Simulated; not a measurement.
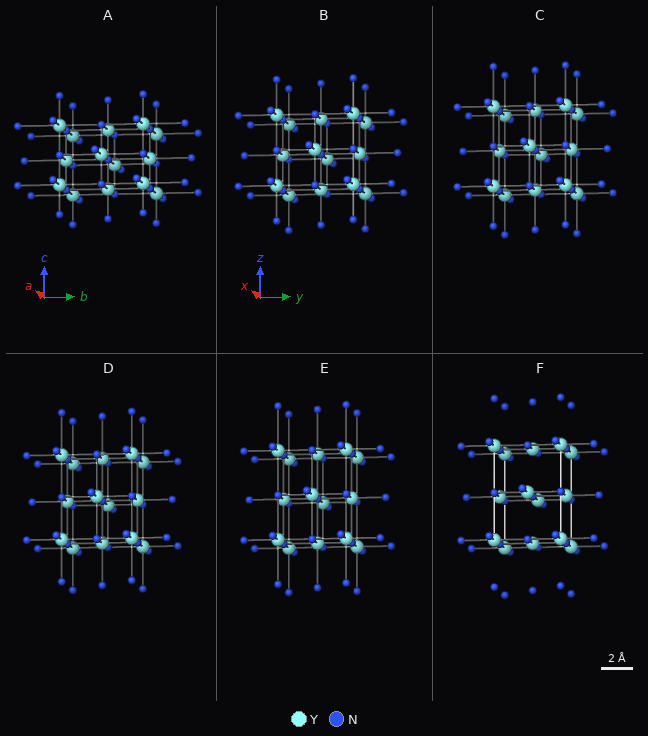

Frames of a one-coordinate scan of a crystal of YN (Fm-3m). x, y and z are the Cartesian axes of the input. The picture is a ball-and-stick view of the conventional cell (4 times the calculation's cell), seen along the a axis, with a slight tilt. Lengths and directions refer to the drawn axes.

Computed with DFT LDA, scalar-relativistic, plane waves, PAW. (plane-wave cutoff 420 eV; k-point mesh 14 × 14 × 14; occupations gaussian; smearing width 0.03 eV; no spin polarisation). Energies (free energies at the smearing named) are counted from the cell as listed in its source, which wasn't relaxed.

Question: What is being scanned?

Answer: The ratio of the cell's length along z to its lengths across, counted as 1 for the reference, is changed at fixed volume (a tetragonal or Bain path), with the atoms kept at their fractional coordinates. In the frames the relative ratio is 0.707 (A), 0.92 (B), 1.10 (C), 1.20 (D), 1.30 (E), 1.414 (F). Their energies are 1400 meV/atom, 56 meV/atom, 60 meV/atom, 210 meV/atom, 429 meV/atom, 756 meV/atom.

Time and hardware: 9 of the runs behind this (LDA single point; inputs of 2 atoms) took 4.3 to 10 s of wall time each (median 7.3 s), on one thread of Arm Neoverse N1. Launch command: `dft run input.yaml --threads 1 --pin off --max-ram 1228MiB --backend cpu --events-out ev --progress --plain --runs-dir out`. The hosts were shared, and the program was a development build.
